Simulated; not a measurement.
System: AuC24 (slab).

```
C Au
1.0
     4.92996    0.00000    0.00000
    -2.46498    4.26947    0.00000
     0.00000    0.00000   25.73843
C Au
24 1
Direct
  0.00000 0.00000 0.33025
  0.00000 0.50000 0.33025
  0.50000 0.00000 0.33025
  0.50000 0.50000 0.33025
  0.16667 0.33333 0.33025
  0.16667 0.83333 0.33025
  0.66667 0.33333 0.33025
  0.66667 0.83333 0.33025
  0.99894 0.99947 0.46196
  0.99894 0.49946 0.46196
  0.49894 0.99947 0.46195
  0.49893 0.49946 0.46195
  0.33228 0.16613 0.46196
  0.33228 0.66614 0.46196
  0.83227 0.16613 0.46196
  0.83228 0.66613 0.46197
  0.99532 0.99795 0.59364
  0.99532 0.49734 0.59363
  0.49530 0.99763 0.59333
  0.49501 0.49749 0.59353
  0.16191 0.33094 0.59336
  0.16226 0.83111 0.59371
  0.66169 0.33066 0.59357
  0.66169 0.83100 0.59357
  0.89195 0.69620 0.71019
```

Computed without spin polarisation.

The calculation used DFT PBE+D3(BJ), scalar-relativistic, plane waves, PAW.

What will maps of the valence pseudo-density and electron localisation function show?

Answer. C–C (1.42 Å): ρ is about 2 e/Å³ halfway; the ELF peaks at about 0.95 between the atoms.
Au–C (3.27 Å): the density is about 0.09 e/Å³ at the midpoint; the ELF is about 0.05 at the midpoint; no shared electron pair shows on this line.
Au–C (3.39 Å): ρ is about 0.07 e/Å³ halfway; the ELF is about 0.05 at the midpoint; no localised pair shows between them.

Does the calculation make it a metal, or give it a gap?

Answer. It has no gap at the Fermi level in this calculation.

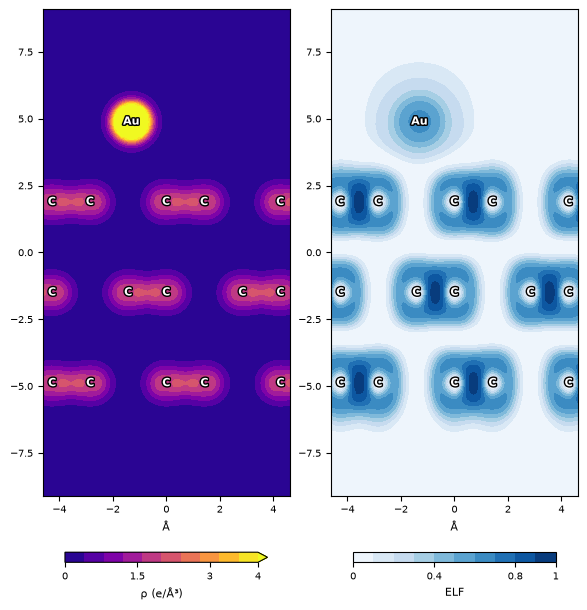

Computed valence pseudo-density and electron localisation function on the (110) plane of the calculation cell, a cut from vacuum to vacuum, in this order. 

Time and hardware: the PBE+D3(BJ) relaxation behind this (25 atoms in its input) needed 6.6 min on 4 threads of Arm Neoverse V2, with a peak memory of 1.7 GiB. The command was `dft run input.yaml --threads 4 --pin off --max-ram 10240MiB --backend cpu --events-out ev --progress --plain --runs-dir out`. The host was shared, so the time is rough. The program was a development build.
